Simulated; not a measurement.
**Energy of MgZnO2 along a strain of the cell**

System: MgZnO2 (R-3m, 4 atoms in the cell).
Method: DFT LDA, scalar-relativistic, plane waves, PAW, no spin polarisation.

The 5 runs differ only in the geometry, by a strain of the cell at fixed fractional positions. Against run 3, the strain is εzz = η. The structure derives from a Materials Project entry.

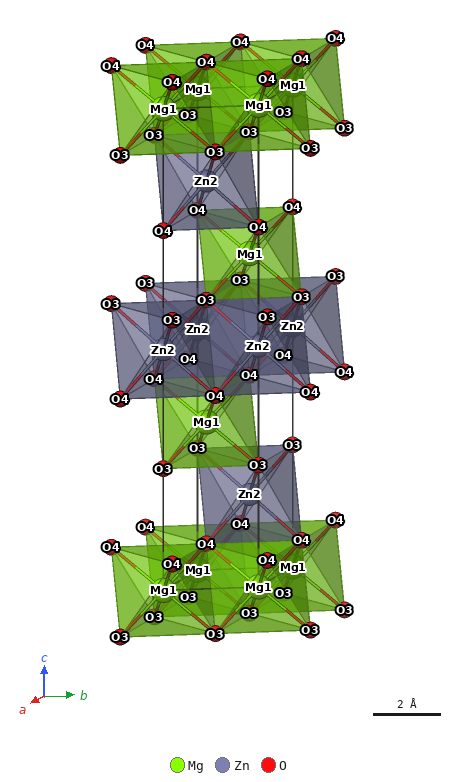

Figure 1. The structure of run 3 (polyhedral view of the cell 3 times as large as that of the calculation, set on its symmetry axes, seen slightly off an axis; polyhedra are completed across the faces of the cell; atoms are numbered from 1 in the order of the input).

## Input of run 3
```yaml
crystal:
  lattice:
    - [1.4457232932, 0.8346887325, 4.9464700837]
    - [-1.4457232932, 0.8346887325, 4.9464700837]
    - [0.0, -1.6693774651, 4.9464700837]
  atoms:
    - { symbol: Mg, position: [0.0, 0.0, 0.0] }
    - { symbol: Zn, position: [0.5, 0.5, 0.5] }
    - { symbol: O, position: [0.252913, 0.252913, 0.252913] }
    - { symbol: O, position: [0.747087, 0.747087, 0.747087] }
basis:
  ecutwfc: 420
kpoints:
  mp_grid: { grid: [12, 12, 12] }
hamiltonian:
  xc: lda
scf:
  occupations: { method: gaussian, width: 0.05 }
output:
  forces: true
  stress: true
  eigenvalues: true
```

Command:
```bash
dft run input.yaml --threads 1 --pin off --max-ram 1228MiB --backend cpu --events-out ev --progress --plain --runs-dir out
```

Run 4 differs from it as follows:
```diff
-    - [1.4457232932, 0.8346887325, 4.9464700837]
-    - [-1.4457232932, 0.8346887325, 4.9464700837]
-    - [0.0, -1.6693774651, 4.9464700837]
+    - [1.4457232932, 0.8346887325, 5.0701318358]
+    - [-1.4457232932, 0.8346887325, 5.0701318358]
+    - [0.0, -1.6693774651, 5.0701318358]
```

## Results, with one run withheld

| run | strain parameter η (%) | free energy per atom, from the lowest run given (meV) | pressure (GPa) | gap on the mesh (eV) |
| --- | --- | --- | --- | --- |
| 1 | −5.0000 | 15.09 | 16.58 | 3.43 |
| 2 | −2.5000 | 0.33 | 10.22 | 3.18 |
| 3 | 0.0000 | 0.00 | 4.62 | 2.92 |
| 4 | 2.5000 | ? | ? | ? |
| 5 | 5.0000 | 38.61 | −4.61 | 2.36 |

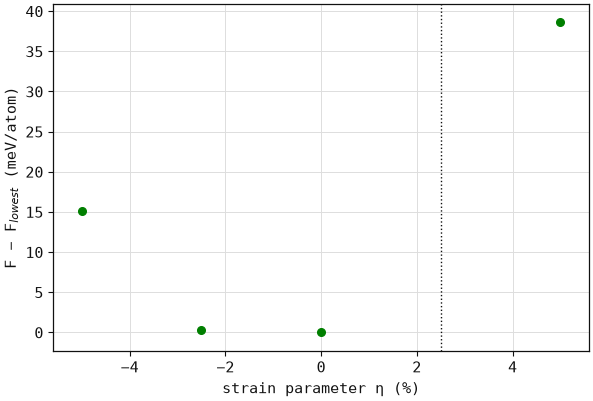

Figure 2. Free energy per atom of the runs given; the dotted line marks run 4.

What should run 4 give?

A quadratic polynomial in the coordinate, fitted to the 4 runs given, misses them by at most 0.29 meV per atom. With x = η + 0.6250, it reads F = −1.276 + 1.015 x + 1.0813 x² (meV per atom). At run 4 it gives 12.46 meV per atom, and the run itself gives 13.08. The fit has its minimum at η = −1.0943 %. So low a polynomial doesn't follow these energies more closely. The gap on the mesh goes, without turning, from 3.43 eV in run 1 to 2.36 eV in run 5; run 4 has 2.64 eV. These are gaps of this functional on this mesh, which can miss the band edges; they aren't the measured gap.

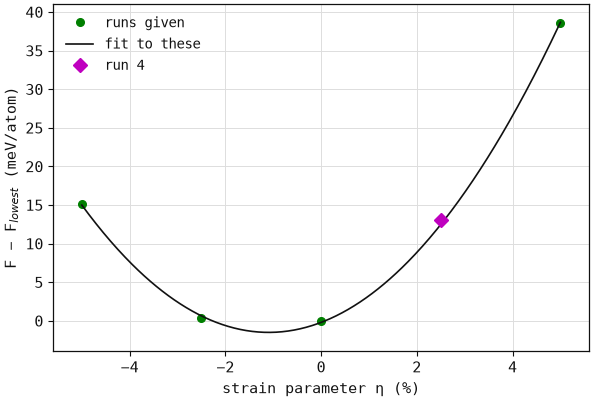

Figure 3. The fit and the withheld run.

## Output, shortened to warnings, some set-up lines, iterations and results (run 4)
```
Basis set: ecut = 420 eV, 695 PW (Γ), FFT grids on a1−a3, a2−a3, a3
Symmetry: 12 space group operations
k-points: 189 of 1728
Initial density: superposition of atomic densities (neutral atoms: chi_scale 0, normalization atom), corrected by the library's trained network
[...]
SCF iter   1: F=—  HF=-6261.743084 eV  |F-HF|=—  |Δ(HF+E_count)|=         —  Δρ=1.93e-2  dr2=1.09e-1  ethr=1.77e-3  ⟨swp⟩=5.6  Hψ=18838  notcnv=0
SCF iter   2: F=—  HF=-6261.709428 eV  |F-HF|=—  |Δ(HF+E_count)|=   3.37e-2  Δρ=4.44e-3  dr2=7.28e-3  ethr=3.22e-4  ⟨swp⟩=2.9  Hψ=8609  notcnv=0
SCF iter   3: F=—  HF=-6261.707220 eV  |F-HF|=—  |Δ(HF+E_count)|=   2.21e-3  Δρ=2.66e-3  dr2=1.21e-3  ethr=2.14e-5  ⟨swp⟩=2.0  Hψ=6771  notcnv=0
SCF iter   4: F=—  HF=-6261.706682 eV  |F-HF|=—  |Δ(HF+E_count)|=   5.37e-4  Δρ=7.14e-4  dr2=8.21e-5  ethr=3.56e-6  ⟨swp⟩=2.0  Hψ=6125  notcnv=0
SCF iter   5: F=—  HF=-6261.706647 eV  |F-HF|=—  |Δ(HF+E_count)|=   3.59e-5  Δρ=1.06e-4  dr2=2.27e-6  ethr=2.42e-7  ⟨swp⟩=2.2  Hψ=6233  notcnv=0
SCF iter   6: F=-6261.706646 eV  HF=-6261.706646 eV  |F-HF|=4.04e-9  |Δ(HF+E_count)|=   4.08e-7  Δρ=2.05e-5  dr2=6.48e-8  ethr=2.94e-10  ⟨swp⟩=3.7  Hψ=17474  notcnv=0
SCF 1 converged in 6 iterations: F = -6261.706646 eV  dr2 = 6.48e-8
SCF converged after 6 iterations
Free energy (F): -6261.706646 eV
Harris-Foulkes:  -6261.706646 eV  (|F-HF|=4.04e-9)
Internal energy: -6261.706646 eV  (E = F + TS)
E sigma→0 (E₀):  -6261.706646 eV
Fermi energy:    10.810687 eV
--- Per-component energies (eV) ---
  E_band       = -203.679269
  E_kinetic    = 562.752757
  E_local      = -3258.246127  (includes V_loc(G=0)·N_el)
  E_nonlocal   = 819.917208
  E_hartree    = 1231.176496
  E_xc         = -311.508199
  E_vxc        = -280.509835  (∫ρ·V_xc dr)
  E_paw        = -2327.808043  (= ΣΔE_a)
  E_vpaw       = -509.957860  (= ΣTr[D̂ρ^β])
  E_aug_tail   = 0.004637  (compensation charges beyond the density's cutoff)
  E_ewald      = -2979.896838
  E_core_change = 1.901464  (= ΣΔE_core)
  E_smearing   = -0.000000  (= −TS)
  E_closure    = -0.000000  (closes the sum)
  Σ components = -6261.706646   (vs F -6261.706646, Δ=0.00e0)
--- Forces (eV/Å), atoms counted from 1 ---
  atom   1  Mg     0.00000000    -0.00000000     0.00000000
  atom   2  Zn     0.00000000     0.00000000    -0.00000000
  atom   3  O      0.00000000     0.00000000    -0.13871217
  atom   4  O      0.00000000    -0.00000000     0.13871217
  max |Σ_I F_I| component: 2.78e-17 eV/Å
--- Stress (GPa, compression-positive) ---
        6.524221       0.000000       0.000000
        0.000000       6.524221       0.000000
        0.000000       0.000000     -13.932016
  P = ⅓ Tr σ = -0.2945 GPa (-2.945 kbar)
```

Cost: 5 timed runs behind this (LDA single point; inputs of 4 atoms) took 3.9 to 4 s of wall time each (median 4 s), on one thread (processor not recorded). The program was a development build.
